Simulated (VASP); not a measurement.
**CoSi: optical-spectrum calculation (part 3 of 4)**

Continued. System: CoSi (8 atoms in the cell). Method: Kohn-Sham DFT of a periodic cell, PBE, VASP PAW PBE potentials, recommended, no spin polarisation (VASP 6.6.1); cutoff 520 eV, 12×12×12 k-mesh, Gaussian smearing of 0.05 eV. The structure derives from an entry of the Crystallography Open Database.

Geometry of the input (Å; fractional positions):
```
4.3866  0.0000  0.0000
0.0000  4.3866  0.0000
0.0000  0.0000  4.3866
Co 0.1457  0.1457  0.1457
Co 0.3543  0.8543  0.6457
Co 0.6457  0.3543  0.8543
Co 0.8543  0.6457  0.3543
Si 0.8433  0.8433  0.8433
Si 0.6567  0.1567  0.3433
Si 0.3433  0.6567  0.1567
Si 0.1567  0.3433  0.6567
```

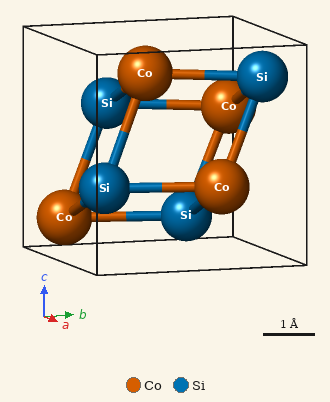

*The structure as given in the input (ball-and-stick view of the cell of the calculation, seen slightly off an axis).*

### Parts of OUTCAR, continued
```
    27.66424     0.16757     0.16757     0.16757    -0.00000    -0.00000    -0.00000
    28.17654     0.17703     0.17703     0.17703    -0.00000    -0.00000    -0.00000
    28.68884     0.17094     0.17094     0.17094    -0.00000    -0.00000    -0.00000
    29.20114     0.18914     0.18914     0.18914     0.00000    -0.00000    -0.00000
    29.71344     0.21315     0.21315     0.21315     0.00000    -0.00000    -0.00000
    30.22574     0.23624     0.23624     0.23624     0.00000    -0.00000    -0.00000
    30.73804     0.26020     0.26020     0.26020     0.00000    -0.00000    -0.00000
    31.25035     0.29189     0.29189     0.29189     0.00000    -0.00000    -0.00000
    31.76265     0.33167     0.33167     0.33167     0.00000     0.00000    -0.00000
    32.27495     0.35929     0.35929     0.35929     0.00000    -0.00000    -0.00000
    32.78725     0.38871     0.38871     0.38871     0.00000    -0.00000    -0.00000
    33.29955     0.41564     0.41564     0.41564     0.00000    -0.00000    -0.00000
    33.81185     0.44348     0.44348     0.44348    -0.00000    -0.00000    -0.00000
    34.32415     0.46448     0.46448     0.46448     0.00000    -0.00000    -0.00000
    34.83645     0.48466     0.48466     0.48466     0.00000    -0.00000    -0.00000
    35.34875     0.50439     0.50439     0.50439     0.00000    -0.00000    -0.00000
    35.86105     0.52214     0.52214     0.52214     0.00000    -0.00000    -0.00000
    36.37335     0.53997     0.53997     0.53997     0.00000    -0.00000    -0.00000
    36.88565     0.55377     0.55377     0.55377     0.00000    -0.00000    -0.00000
    37.39795     0.56979     0.56979     0.56979     0.00000    -0.00000    -0.00000
    37.91026     0.58344     0.58344     0.58344     0.00000    -0.00000    -0.00000
    38.42256     0.59639     0.59639     0.59639     0.00000    -0.00000    -0.00000
    38.93486     0.60817     0.60817     0.60817     0.00000    -0.00000    -0.00000
    39.44716     0.62050     0.62050     0.62050     0.00000    -0.00000    -0.00000
    39.95946     0.63172     0.63172     0.63172     0.00000    -0.00000    -0.00000
    40.47176     0.64264     0.64264     0.64264     0.00000    -0.00000    -0.00000
    40.98406     0.65319     0.65319     0.65319     0.00000    -0.00000    -0.00000
    41.49636     0.66325     0.66325     0.66325     0.00000    -0.00000    -0.00000
    42.00866     0.67285     0.67285     0.67285     0.00000    -0.00000    -0.00000
    42.52096     0.68197     0.68197     0.68197     0.00000    -0.00000    -0.00000
    43.03326     0.69062     0.69062     0.69062     0.00000    -0.00000    -0.00000
    43.54556     0.69885     0.69885     0.69885     0.00000    -0.00000    -0.00000
    44.05786     0.70671     0.70671     0.70671     0.00000    -0.00000    -0.00000
    44.57016     0.71424     0.71424     0.71424     0.00000    -0.00000    -0.00000
    45.08247     0.72145     0.72145     0.72145     0.00000    -0.00000    -0.00000
    45.59477     0.72836     0.72836     0.72836     0.00000    -0.00000    -0.00000
    46.10707     0.73501     0.73501     0.73501     0.00000    -0.00000    -0.00000
    46.61937     0.74139     0.74139     0.74139     0.00000    -0.00000    -0.00000
    47.13167     0.74753     0.74753     0.74753     0.00000    -0.00000    -0.00000
    47.64397     0.75344     0.75344     0.75344     0.00000    -0.00000    -0.00000
    48.15627     0.75913     0.75913     0.75913     0.00000    -0.00000    -0.00000
    48.66857     0.76462     0.76462     0.76462     0.00000    -0.00000    -0.00000
    49.18087     0.76991     0.76991     0.76991     0.00000    -0.00000    -0.00000
    49.69317     0.77501     0.77501     0.77501     0.00000    -0.00000    -0.00000
    50.20547     0.77994     0.77994     0.77994     0.00000    -0.00000    -0.00000
    50.71777     0.78471     0.78471     0.78471     0.00000    -0.00000    -0.00000

  frequency dependent IMAGINARY DIELECTRIC FUNCTION (independent particle, no local field effects) current-current
     E(ev)      X         Y         Z        XY        YZ        ZX
  --------------------------------------------------------------------------------------------------------------
     0.00000   345.00616   345.00616   345.00616    -0.00000     0.00000     0.00000
     0.51230    46.14373    46.14373    46.14373    -0.00000     0.00000     0.00000
     1.02460    23.38592    23.38592    23.38592     0.00000    -0.00000    -0.00000
     1.53690    15.72381    15.72381    15.72381    -0.00000    -0.00000     0.00000
     2.04920    17.80672    17.80672    17.80672     0.00000    -0.00000     0.00000
     2.56150    14.65726    14.65726    14.65726     0.00000    -0.00000     0.00000
     3.07380    10.11278    10.11278    10.11278     0.00000    -0.00000     0.00000
     3.58611    10.80758    10.80758    10.80758    -0.00000    -0.00000    -0.00000
     4.09841    11.46046    11.46046    11.46046    -0.00000    -0.00000    -0.00000
     4.61071    12.79187    12.79187    12.79187     0.00000    -0.00000     0.00000
     5.12301    14.82922    14.82922    14.82922    -0.00000    -0.00000    -0.00000
     5.63531    14.66771    14.66771    14.66771    -0.00000    -0.00000    -0.00000
     6.14761    15.34915    15.34915    15.34915     0.00000    -0.00000     0.00000
     6.65991    15.77694    15.77694    15.77694    -0.00000    -0.00000     0.00000
     7.17221    13.19933    13.19933    13.19933    -0.00000     0.00000    -0.00000
     7.68451     9.77458     9.77458     9.77458    -0.00000    -0.00000    -0.00000
     8.19681     6.92390     6.92390     6.92390     0.00000    -0.00000    -0.00000
     8.70911     6.32253     6.32253     6.32253    -0.00000     0.00000    -0.00000
     9.22141     5.05864     5.05864     5.05864    -0.00000    -0.00000    -0.00000
     9.73371     4.35795     4.35795     4.35795    -0.00000    -0.00000    -0.00000
    10.24601     3.34419     3.34419     3.34419     0.00000     0.00000    -0.00000
    10.75832     3.28303     3.28303     3.28303     0.00000    -0.00000    -0.00000
    11.27062     2.70982     2.70982     2.70982     0.00000    -0.00000    -0.00000
    11.78292     2.28908     2.28908     2.28908     0.00000    -0.00000    -0.00000
    12.29522     2.26927     2.26927     2.26927     0.00000     0.00000     0.00000
    12.80752     2.13860     2.13860     2.13860     0.00000    -0.00000    -0.00000
    13.31982     1.92753     1.92753     1.92753    -0.00000    -0.00000     0.00000
    13.83212     1.47809     1.47809     1.47809    -0.00000     0.00000     0.00000
    14.34442     1.28130     1.28130     1.28130     0.00000    -0.00000     0.00000
    14.85672     1.12495     1.12495     1.12495     0.00000     0.00000    -0.00000
    15.36902     1.03165     1.03165     1.03165    -0.00000    -0.00000     0.00000
    15.88132     0.85618     0.85618     0.85618    -0.00000     0.00000     0.00000
    16.39362     0.77033     0.77033     0.77033     0.00000     0.00000     0.00000
    16.90592     0.71776     0.71776     0.71776    -0.00000    -0.00000     0.00000
    17.41823     0.68057     0.68057     0.68057    -0.00000     0.00000     0.00000
    17.93053     0.63157     0.63157     0.63157     0.00000    -0.00000    -0.00000
    18.44283     0.57943     0.57943     0.57943     0.00000     0.00000     0.00000
    18.95513     0.54523     0.54523     0.54523    -0.00000     0.00000     0.00000
    19.46743     0.45907     0.45907     0.45907    -0.00000     0.00000     0.00000
    19.97973     0.43678     0.43678     0.43678    -0.00000     0.00000     0.00000
    20.49203     0.36643     0.36643     0.36643    -0.00000     0.00000     0.00000
    21.00433     0.36933     0.36933     0.36933    -0.00000     0.00000     0.00000
    21.51663     0.40546     0.40546     0.40546    -0.00000     0.00000     0.00000
    22.02893     0.36742     0.36742     0.36742     0.00000    -0.00000    -0.00000
    22.54123     0.39504     0.39504     0.39504     0.00000    -0.00000     0.00000
    23.05353     0.34351     0.34351     0.34351     0.00000     0.00000    -0.00000
    23.56583     0.33152     0.33152     0.33152     0.00000    -0.00000     0.00000
    24.07814     0.31897     0.31897     0.31897    -0.00000     0.00000     0.00000
    24.59044     0.30718     0.30718     0.30718    -0.00000    -0.00000    -0.00000
    25.10274     0.28010     0.28010     0.28010    -0.00000     0.00000    -0.00000
    25.61504     0.27185     0.27185     0.27185    -0.00000     0.00000     0.00000
    26.12734     0.28547     0.28547     0.28547     0.00000     0.00000    -0.00000
    26.63964     0.25073     0.25073     0.25073    -0.00000     0.00000     0.00000
    27.15194     0.25392     0.25392     0.25392    -0.00000     0.00000    -0.00000
    27.66424     0.23710     0.23710     0.23710     0.00000     0.00000    -0.00000
    28.17654     0.22807     0.22807     0.22807     0.00000     0.00000     0.00000
    28.68884     0.21936     0.21936     0.21936    -0.00000     0.00000     0.00000
    29.20114     0.16052     0.16052     0.16052     0.00000     0.00000     0.00000
    29.71344     0.14711     0.14711     0.14711     0.00000    -0.00000     0.00000
    30.22574     0.10924     0.10924     0.10924     0.00000    -0.00000    -0.00000
    30.73804     0.08472     0.08472     0.08472    -0.00000     0.00000     0.00000
    31.25035     0.05371     0.05371     0.05371     0.00000     0.00000     0.00000
    31.76265     0.03890     0.03890     0.03890     0.00000     0.00000    -0.00000
    32.27495     0.03295     0.03295     0.03295    -0.00000     0.00000     0.00000
    32.78725     0.02580     0.02580     0.02580    -0.00000     0.00000     0.00000
    33.29955     0.01785     0.01785     0.01785    -0.00000     0.00000     0.00000
    33.81185     0.01448     0.01448     0.01448     0.00000     0.00000     0.00000
    34.32415     0.01161     0.01161     0.01161     0.00000     0.00000     0.00000
    34.83645     0.01079     0.01079     0.01079    -0.00000     0.00000     0.00000
    35.34875     0.00774     0.00774     0.00774    -0.00000     0.00000     0.00000
    35.86105     0.00707     0.00707     0.00707    -0.00000     0.00000     0.00000
    36.37335     0.00642     0.00642     0.00642    -0.00000     0.00000     0.00000
    36.88565     0.00547     0.00547     0.00547    -0.00000     0.00000     0.00000
    37.39795     0.00551     0.00551     0.00551    -0.00000     0.00000     0.00000
    37.91026     0.00444     0.00444     0.00444    -0.00000    -0.00000     0.00000
    38.42256     0.00401     0.00401     0.00401    -0.00000     0.00000    -0.00000
    38.93486     0.00351     0.00351     0.00351     0.00000     0.00000     0.00000
    39.44716     0.00287     0.00287     0.00287    -0.00000     0.00000     0.00000
    39.95946     0.00166     0.00166     0.00166    -0.00000    -0.00000     0.00000
    40.47176     0.00146     0.00146     0.00146    -0.00000     0.00000     0.00000
    40.98406     0.00059     0.00059     0.00059    -0.00000     0.00000     0.00000
    41.49636     0.00024     0.00024     0.00024    -0.00000     0.00000     0.00000
    42.00866     0.00016     0.00016     0.00016    -0.00000     0.00000     0.00000
    42.52096     0.00012     0.00012     0.00012    -0.00000     0.00000     0.00000
    43.03326     0.00010     0.00010     0.00010    -0.00000     0.00000     0.00000
    43.54556     0.00009     0.00009     0.00009    -0.00000     0.00000     0.00000
    44.05786     0.00008     0.00008     0.00008    -0.00000     0.00000     0.00000
    44.57016     0.00008     0.00008     0.00008    -0.00000     0.00000     0.00000
    45.08247     0.00007     0.00007     0.00007    -0.00000     0.00000     0.00000
    45.59477     0.00007     0.00007     0.00007    -0.00000     0.00000     0.00000
    46.10707     0.00006     0.00006     0.00006    -0.00000     0.00000     0.00000
    46.61937     0.00006     0.00006     0.00006    -0.00000     0.00000     0.00000
    47.13167     0.00005     0.00005     0.00005    -0.00000     0.00000     0.00000
    47.64397     0.00005     0.00005     0.00005    -0.00000     0.00000     0.00000
    48.15627     0.00005     0.00005     0.00005    -0.00000     0.00000     0.00000
    48.66857     0.00004     0.00004     0.00004    -0.00000     0.00000     0.00000
    49.18087     0.00004     0.00004     0.00004    -0.00000     0.00000     0.00000
    49.69317     0.00004     0.00004     0.00004    -0.00000     0.00000     0.00000
    50.20547     0.00003     0.00003     0.00003    -0.00000     0.00000     0.00000
    50.71777     0.00003     0.00003     0.00003    -0.00000     0.00000     0.00000

  frequency dependent      REAL DIELECTRIC FUNCTION (independent particle, no local field effects) current-current
     E(ev)        X           Y           Z          XY          YZ          ZX
  --------------------------------------------------------------------------------------------------------------
     0.00000    52.96507    52.96507    52.96507    -0.00000    -0.00000    -0.00000
     0.51230    45.19666    45.19666    45.19666    -0.00000    -0.00000    -0.00000
     1.02460     1.89011     1.89011     1.89011     0.00000    -0.00000     0.00000
     1.53690    13.39899    13.39899    13.39899     0.00000     0.00000    -0.00000
     2.04920    11.88297    11.88297    11.88297     0.00000    -0.00000    -0.00000
     2.56150     5.97166     5.97166     5.97166    -0.00000    -0.00000    -0.00000
     3.07380     7.17851     7.17851     7.17851    -0.00000    -0.00000    -0.00000
     3.58611     7.74689     7.74689     7.74689    -0.00000    -0.00000    -0.00000
     4.09841     7.69883     7.69883     7.69883    -0.00000    -0.00000    -0.00000
     4.61071     7.28708     7.28708     7.28708     0.00000     0.00000     0.00000
     5.12301     6.26537     6.26537     6.26537     0.00000    -0.00000    -0.00000
     5.63531     2.94274     2.94274     2.94274     0.00000     0.00000    -0.00000
     6.14761     2.41272     2.41272     2.41272    -0.00000     0.00000     0.00000
     6.65991    -1.88219    -1.88219    -1.88219    -0.00000    -0.00000     0.00000
     7.17221    -4.59013    -4.59013    -4.59013    -0.00000    -0.00000     0.00000
     7.68451    -5.18279    -5.18279    -5.18279     0.00000     0.00000     0.00000
     8.19681    -5.43882    -5.43882    -5.43882     0.00000     0.00000     0.00000
     8.70911    -4.70914    -4.70914    -4.70914     0.00000    -0.00000     0.00000
     9.22141    -4.37505    -4.37505    -4.37505     0.00000     0.00000     0.00000
     9.73371    -3.91917    -3.91917    -3.91917     0.00000     0.00000     0.00000
    10.24601    -3.52781    -3.52781    -3.52781     0.00000     0.00000    -0.00000
    10.75832    -3.17750    -3.17750    -3.17750     0.00000    -0.00000     0.00000
    11.27062    -3.03285    -3.03285    -3.03285     0.00000     0.00000     0.00000
    11.78292    -2.55961    -2.55961    -2.55961     0.00000     0.00000     0.00000
    12.29522    -2.34477    -2.34477    -2.34477     0.00000     0.00000     0.00000
    12.80752    -2.16935    -2.16935    -2.16935    -0.00000    -0.00000     0.00000
    13.31982    -2.19851    -2.19851    -2.19851     0.00000     0.00000     0.00000
    13.83212    -2.00981    -2.00981    -2.00981     0.00000     0.00000     0.00000
    14.34442    -1.86071    -1.86071    -1.86071     0.00000     0.00000     0.00000
    14.85672    -1.58470    -1.58470    -1.58470     0.00000     0.00000     0.00000
    15.36902    -1.41273    -1.41273    -1.41273    -0.00000     0.00000     0.00000
    15.88132    -1.31556    -1.31556    -1.31556     0.00000     0.00000     0.00000
    16.39362    -1.08569    -1.08569    -1.08569     0.00000    -0.00000     0.00000
    16.90592    -1.02326    -1.02326    -1.02326     0.00000     0.00000     0.00000
    17.41823    -0.87530    -0.87530    -0.87530     0.00000     0.00000     0.00000
    17.93053    -0.76979    -0.76979    -0.76979     0.00000     0.00000     0.00000
    18.44283    -0.62869    -0.62869    -0.62869     0.00000     0.00000     0.00000
    18.95513    -0.60806    -0.60806    -0.60806    -0.00000     0.00000     0.00000
    19.46743    -0.52987    -0.52987    -0.52987    -0.00000     0.00000     0.00000
    19.97973    -0.42586    -0.42586    -0.42586    -0.00000     0.00000     0.00000
    20.49203    -0.33092    -0.33092    -0.33092     0.00000     0.00000     0.00000
    21.00433    -0.23629    -0.23629    -0.23629     0.00000     0.00000     0.00000
    21.51663    -0.18810    -0.18810    -0.18810     0.00000     0.00000     0.00000
    22.02893    -0.15843    -0.15843    -0.15843     0.00000     0.00000     0.00000
    22.54123    -0.10805    -0.10805    -0.10805     0.00000     0.00000     0.00000
    23.05353    -0.07310    -0.07310    -0.07310     0.00000     0.00000     0.00000
    23.56583    -0.01945    -0.01945    -0.01945    -0.00000    -0.00000     0.00000
    24.07814    -0.00777    -0.00777    -0.00777     0.00000     0.00000     0.00000
    24.59044     0.01029     0.01029     0.01029    -0.00000     0.00000     0.00000
    25.10274     0.06017     0.06017     0.06017     0.00000     0.00000     0.00000
    25.61504     0.10003     0.10003     0.10003     0.00000     0.00000     0.00000
    26.12734     0.11612     0.11612     0.11612     0.00000     0.00000     0.00000
    26.63964     0.11058     0.11058     0.11058    -0.00000     0.00000     0.00000
    27.15194     0.16605     0.16605     0.16605    -0.00000     0.00000     0.00000
    27.66424     0.16681     0.16681     0.16681     0.00000     0.00000     0.00000
    28.17654     0.17630     0.17630     0.17630     0.00000     0.00000     0.00000
    28.68884     0.17025     0.17025     0.17025     0.00000     0.00000     0.00000
    29.20114     0.18868     0.18868     0.18868     0.00000     0.00000     0.00000
    29.71344     0.21273     0.21273     0.21273     0.00000     0.00000     0.00000
    30.22574     0.23596     0.23596     0.23596     0.00000     0.00000     0.00000
    30.73804     0.26000     0.26000     0.26000     0.00000     0.00000     0.00000
    31.25035     0.29180     0.29180     0.29180     0.00000     0.00000     0.00000
    31.76265     0.33162     0.33162     0.33162     0.00000     0.00000     0.00000
    32.27495     0.35926     0.35926     0.35926     0.00000     0.00000     0.00000
    32.78725     0.38870     0.38870     0.38870     0.00000     0.00000     0.00000
    33.29955     0.41565     0.41565     0.41565     0.00000     0.00000     0.00000
    33.81185     0.44350     0.44350     0.44350     0.00000     0.00000     0.00000
    34.32415     0.46451     0.46451     0.46451     0.00000     0.00000     0.00000
    34.83645     0.48469     0.48469     0.48469     0.00000     0.00000     0.00000
    35.34875     0.50443     0.50443     0.50443     0.00000     0.00000     0.00000
    35.86105     0.52218     0.52218     0.52218     0.00000     0.00000     0.00000
    36.37335     0.54001     0.54001     0.54001     0.00000     0.00000     0.00000
    36.88565     0.55381     0.55381     0.55381     0.00000     0.00000     0.00000
    37.39795     0.56983     0.56983     0.56983     0.00000     0.00000     0.00000
    37.91026     0.58348     0.58348     0.58348     0.00000     0.00000     0.00000
    38.42256     0.59643     0.59643     0.59643     0.00000     0.00000     0.00000
    38.93486     0.60821     0.60821     0.60821     0.00000     0.00000     0.00000
    39.44716     0.62054     0.62054     0.62054     0.00000     0.00000     0.00000
    39.95946     0.63176     0.63176     0.63176     0.00000     0.00000     0.00000
    40.47176     0.64268     0.64268     0.64268     0.00000     0.00000     0.00000
    40.98406     0.65323     0.65323     0.65323     0.00000     0.00000     0.00000
    41.49636     0.66330     0.66330     0.66330     0.00000     0.00000     0.00000
    42.00866     0.67289     0.67289     0.67289     0.00000     0.00000     0.00000
    42.52096     0.68201     0.68201     0.68201     0.00000     0.00000     0.00000
    43.03326     0.69066     0.69066     0.69066     0.00000     0.00000     0.00000
    43.54556     0.69889     0.69889     0.69889     0.00000     0.00000     0.00000
```

Run time: the VASP run behind this (8 atoms in its input) took 2.3 min of wall time on 4 MPI ranks of Intel Xeon Platinum 8488C (Sapphire Rapids). Launch command: `mpirun -np 4 vasp_std > vasp.out`. The host was shared with other jobs.
